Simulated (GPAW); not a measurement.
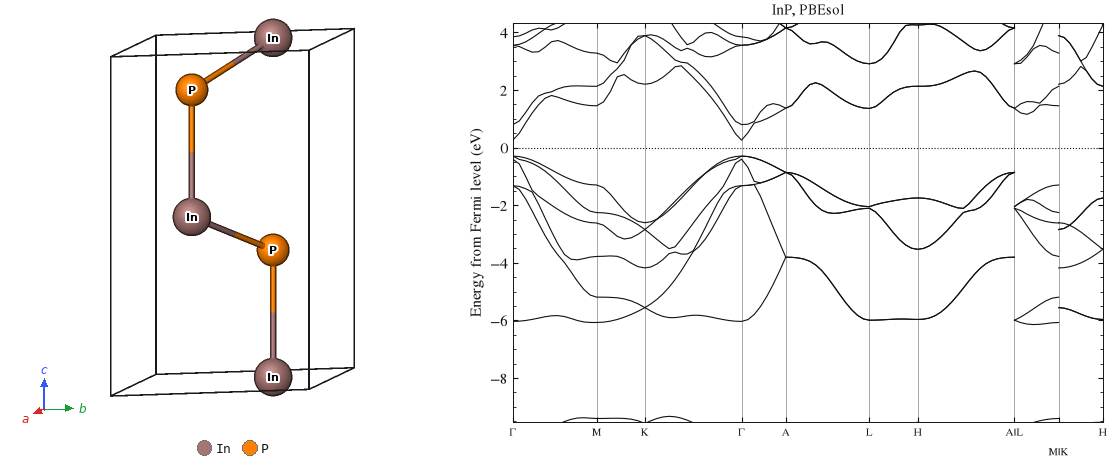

Band structure, beside the structure. Energies are counted from the Fermi level.

The material is wurtzite InP, space group P6_3mc (No. 186), 4 atoms in the cell; a = 4.168 Å, c = 6.840 Å (hexagonal axes).

Computed with GPAW 26.7.0: PBEsol, PAW data sets generated in the run's folder for this functional, no spin polarisation, no spin-orbit coupling, 6×6×3 k mesh, 600 eV cutoff, Fermi-Dirac smearing of 0.05 eV.

### What does the band structure say about the gap?

The bands leave a gap. The gap along this path is 0.55 eV and direct: both edges lie at Γ.

### How many bands meet at the valence-band top?

Two bands meet at the valence-band top at Γ: it is doubly degenerate (spin aside). The next level lies only 0.11 eV lower.

### How much do the top valence band and the lowest conduction band disperse along the path?

The top valence band spans 2.4 eV and the lowest conduction band 2.6 eV.

Spin-orbit coupling is left out, which matters for In. LDA, GGA and most meta-GGA functionals understate gaps. The usual form of InP is zincblende.

The PBEsol band structure behind this (4 atoms in its input) took 3.8 min (wall time) on one thread of Arm Neoverse V1. The host was shared with other jobs, which can slow a run.
